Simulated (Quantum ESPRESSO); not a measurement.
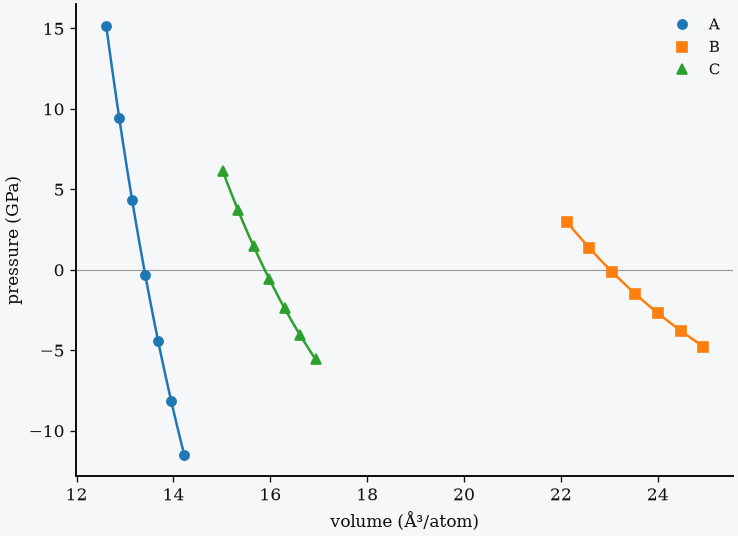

Plotted: pressure against volume, with one curve for each compound, for BaC₂, CaC₂ and Si₂Mo (all in space group I4/mmm (No. 139)). The labels are replaced by letters.

Calculation (Quantum ESPRESSO 7.5): plane-wave DFT, no spin polarisation; energies at scaled volumes of the given cell, shape and fractions fixed, counted from the fit's minimum, third-order Birch-Murnaghan fit. Level: r2SCAN.

| setting | value |
| --- | --- |
| occupations | Fermi–Dirac |
| smearing width | 0.05 eV |
| potentials | SG15 PBE 1.2 |

### Which letter stands for which compound?

A: Si2Mo; B: BaC2; C: CaC2.

Keep in mind: coarse k mesh (Si2Mo, CaC2); potentials made for another functional; the atomic fractions, and in a volume scan the shape, are frozen while scaling, which makes layered, chain and framework solids too stiff.

Run times: 3 timed runs behind this (r2SCAN equation of state; inputs of 3 atoms) took 6.3 to 25 min of wall time each, on 4 MPI ranks of Arm Neoverse V2 or Intel Xeon 6975P-C (Granite Rapids). The hosts were shared with other jobs, which can slow a run.
